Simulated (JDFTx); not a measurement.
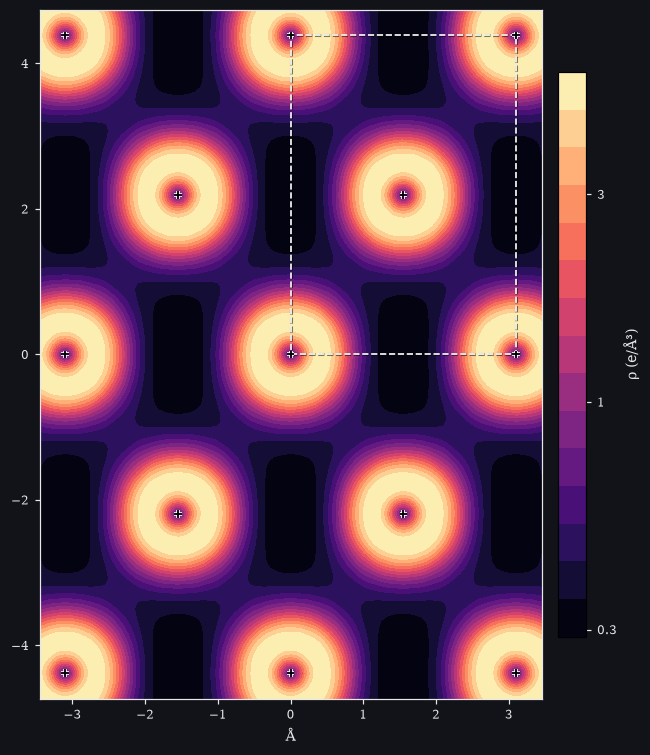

The valence pseudo-density on a plane through atoms (crosses mark nuclei in the plane).

Theory: JDFTx 1.7.0 (patched build), Kohn-Sham DFT of a periodic cell, PBEsol, PseudoDojo-SR-PBEsol-0.4.1-standard.

Candidates:
A. W, a = 3.10 Å, b = 3.10 Å, c = 3.10 Å, α = 90.00°, β = 90.00°, γ = 90.00°. Space group Im-3m; computed pressure about 19 GPa in this cell.
B. CuI, a = 4.31 Å, b = 4.31 Å, c = 7.09 Å, α = 90.00°, β = 90.00°, γ = 120.00°. Space group P6₃mc; computed pressure about −3 GPa in this cell.
C. CuO, a = 2.90 Å, b = 2.90 Å, c = 5.13 Å, α = 82.22°, β = 82.22°, γ = 72.32°. Space group P1; changed on purpose from its base cell (atoms moved at random by about 0.05 A); not relaxed (largest force 1.6 eV/Å); computed pressure about −2 GPa in this cell.

Q: Which candidate gave the map?

A: Candidate A: W on the (011) plane of the conventional cell, which holds W. W–W (2.68 Å): ρ is about 0.47 e/Å³ halfway.

Wall-clock times: PBEsol equation of state, 20 s on one thread of AMD EPYC 9R45 (Zen 5); PBEsol single point (2 runs, 4 atoms), 4.9 to 17 min each on one thread of Intel Xeon 6975P-C (Granite Rapids). Each time covers all that its run computed. The hosts were shared, so the times are rough.
